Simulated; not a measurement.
# Calculations on VSe2

Part 1: Relaxation

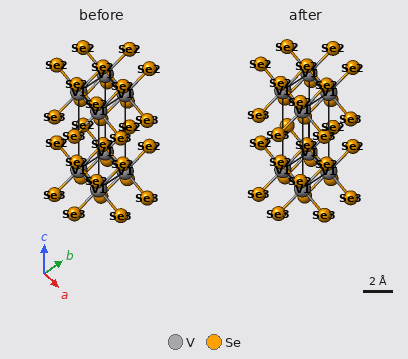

The structure of crystalline VSe2 (set up in P-3m1) before (left) and after (right) a relaxation, at one scale.

The picture is a ball-and-stick view of the cell of the calculation, seen from a free direction.

Case: volume × 1.03, shape and atoms relaxed.

The calculation used DFT PBEsol, scalar-relativistic, plane waves, PAW.

Input
```yaml
crystal:
  lattice:
    - [3.3104599902, 0.0, 0.0]
    - [-1.6552299951, 2.8669424497, 0.0]
    - [0.0, 0.0, 6.2146680899]
  atoms:
    - { symbol: V, position: [0.0, 0.0, 0.0], spin: 0.3 }
    - { symbol: Se, position: [0.3333333333, 0.6666666667, 0.2549975186] }
    - { symbol: Se, position: [0.6666666667, 0.3333333333, 0.7450024814] }
basis:
  ecutwfc: 420
kpoints:
  mp_grid: { grid: [12, 12, 8] }
hamiltonian:
  xc: pbesol
scf:
  occupations: { method: gaussian, width: 0.1 }
output:
  forces: true
  stress: true
  eigenvalues: true
  populations: true
magnetization:
  spin_polarized: true
relax:
  adjacent_minimum: "off"
  f_tol: 0.01
  max_steps: 30
  cell: { stress_tol: 0.1, fix: [volume] }
```

Run as
```bash
dft run input.yaml --threads 1 --pin off --max-ram 2560MiB --backend cpu --events-out ev --progress --plain --runs-dir out
```

Describe what moved and what it gained.

Answer. The largest moves relative to the cell, 0.041 Å, are those of Se2 and Se3. Se2 goes along −c. V stays in place. The drawn cell changes at constant volume: a = b 3.310 → 3.283 Å (−0.8 %), c 6.215 → 6.320 Å (+1.7 %). Near-neighbour distances that change, for instance: V1–Se2 2.483 → 2.462 Å. The space group stays P-3m1 (No. 164). The energy falls by 3.9 meV per atom in 3 accepted moves (4 points after the start). The largest force component goes from 0.32 to 0.0012 eV/Å. Pressure: −2.76 GPa at the start and −0.61 GPa at the end. The SCF was repeated once at an unchanged geometry on a basis and grid sized afresh for the cell, which shifted the energy by less than 0.05 meV per atom at most.

Limits of the set-up: without a dispersion correction the spacing of layers or molecules that only dispersion holds together is unreliable.

Part 2: Relaxation

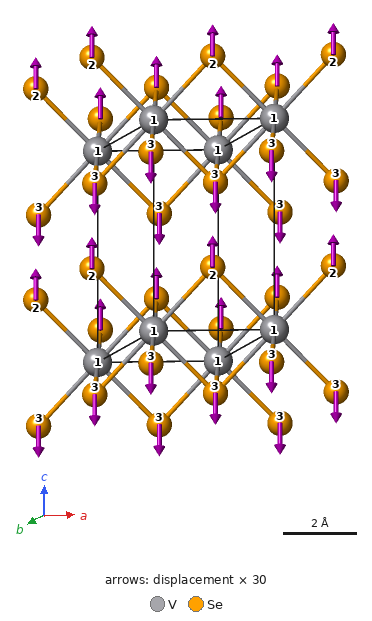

A relaxation of crystalline VSe₂ (set up in P-3m1). The starting structure is drawn; purple arrows show the displacements (the part carried along by the change of the cell is left out), magnified 30 times.

Style: ball-and-stick. Shown: the cell of the calculation, from a free direction.

Method: DFT PBEsol, scalar-relativistic, plane waves, PAW. Set-up: plane-wave cutoff 420 eV; k-point mesh 12 × 12 × 8; occupations gaussian; smearing width 0.1 eV; collinear spin; cell and atoms relaxed; force threshold 0.005 eV/Å; at most 80 steps.

> What happened in the run?

The largest moves relative to the cell, 0.031 Å, are those of Se2 and Se3. Se2 goes along +c. V stays in place. The drawn cell changes as follows: a = b 3.355 → 3.278 Å (−2.3 %), c 6.134 → 6.154 Å (+0.3 %); the volume changes by −4.2 %. Near-neighbour distances that change, for instance: V1–Se2 2.471 → 2.458 Å. The space group stays P-3m1 (No. 164). After 3 accepted moves (5 points after the start) the energy has fallen by 10.3 meV per atom. The largest force component goes from 0.13 to 0.00053 eV/Å. Pressure: −1.81 GPa at the start and 0.01 GPa at the end. The line search rejected the trial step at point 1 of the run, counted from 0. At 1 point the geometry stayed and the basis and grid were re-selected for the new cell (energy shift of 0.1 meV per atom at most each time). The run took 8 min on 1 thread of Intel(R) Xeon(R) Processor @ 2.50GHz (Skylake/Cascade Lake), with other jobs on the host, peak memory 0.65 GiB.

Limits of the set-up: without a dispersion correction the spacing of layers or molecules that only dispersion holds together is unreliable.

Part 3: A change

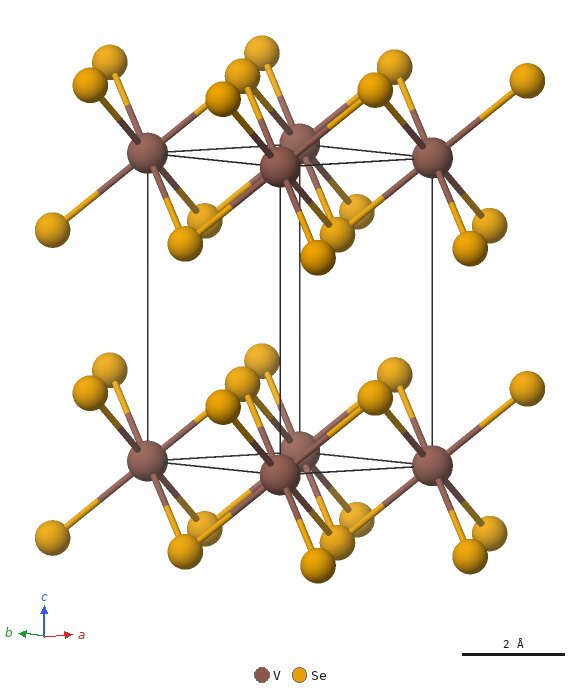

The starting point is a crystal of VSe₂ (set up in P-3m1). The picture is a ball-and-stick view of the cell of the calculation, seen from a free direction.

The calculation used an electronic-structure code, DFT PBEsol, scalar-relativistic, plane waves, PAW. Set-up: plane-wave cutoff 420 eV; k-point mesh 12 × 12 × 8; occupations gaussian; smearing width 0.1 eV; collinear spin.

Change: The volume is changed by −3.0 %. The cell's shape and the atoms are relaxed at that volume.

Predict the response.

Answer. Energy change: +1.9 meV per atom. Pressure: 0.0 GPa before, 1.0 GPa after. The absolute magnetisation per cell goes from 0.38 to 0.33 μB (net moment 0.30 and 0.27 μB). Cell: a = b 3.278 → 3.269 Å (−0.3 %), c 6.154 → 6.003 Å (−2.5 %). Volume −3.0 %. The largest moves relative to the cell, 0.037 Å, are those of Se atoms. V stays in place. Near-neighbour distances before and after: Se–V 2.458 → 2.453 Å. The space group stays P-3m1 (No. 164).

The changed structure in the same view:

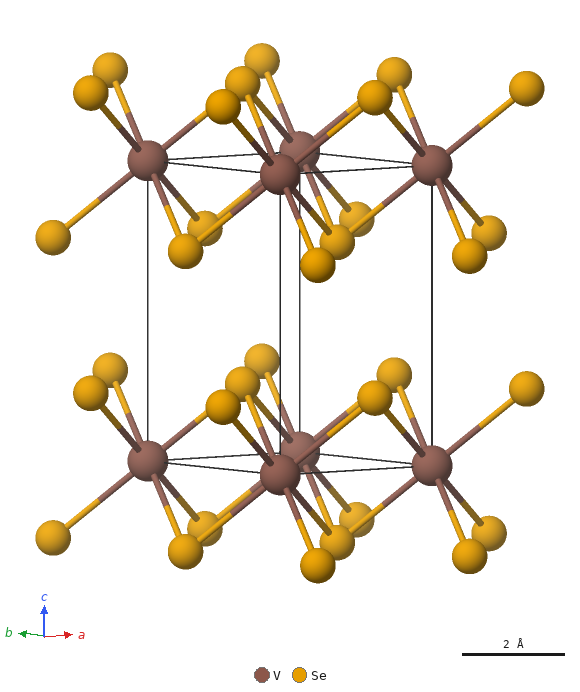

Limits of the set-up: without a dispersion correction the spacing of layers or molecules that only dispersion holds together is unreliable.
